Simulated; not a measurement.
The coordinates of a crystal:

```
CELL_PARAMETERS angstrom
4.60420 0.00000 0.00000
0.00000 3.36427 0.00000
-1.13425 0.00000 7.83070
ATOMIC_POSITIONS crystal
Zr 0.29508 0.75000 0.68392
Zr 0.70492 0.25000 0.31608
S 0.94234 0.75000 0.14306
S 0.05766 0.25000 0.85694
S 0.23664 0.25000 0.44458
S 0.76336 0.75000 0.55542
S 0.61432 0.25000 0.85721
S 0.38568 0.75000 0.14279
```

> Characterise the structure given above.

Its composition is ZrS₃. It is primitive monoclinic, space group P2_1/m (No. 11). Atoms per cell: 8 (2 Zr, 6 S). The coordination shell of Zr holds eight S at 2.51 to 2.52 Å. S takes three kinds of site: 2e with two Zr and one S in a trigonal pyramidal arrangement (2.52 Å to Zr, 2.04 Å to S); 2e with four Zr at 2.51 to 2.52 Å; 2e with two Zr and one S in a trigonal pyramidal arrangement (2.51 Å to Zr, 2.04 Å to S). Some metal-metal contacts may not be counted. The contacts within bonding distance build ZrS3 layers parallel to (001).

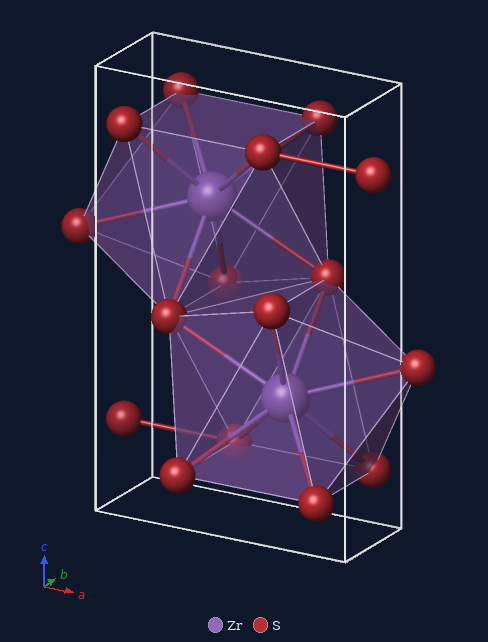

Crystal structure, polyhedral style, seen slightly off an axis. The wireframe shows the conventional unit cell. Some atoms of the next cells are drawn as well.

The cell started as a structure listed in the Materials Project. It was relaxed with DFT PBEsol, scalar-relativistic, plane waves, PAW under a constraint or pressure on the cell, so some stress remains.

At this level of theory the cell isn't at rest (compressed, at 25 GPa), so its distances can differ from those at equilibrium, the more so the softer the solid.

Time and hardware: the run behind this (8 atoms in its input) took 6.1 min of wall time on 2 threads of Arm Neoverse V1, with a peak memory of 0.81 GiB. The command was `dft run input.yaml --threads 2 --pin off --max-ram 5120MiB --backend cpu --events-out ev --progress --plain --runs-dir out`. The host was shared, and the program was a development build.
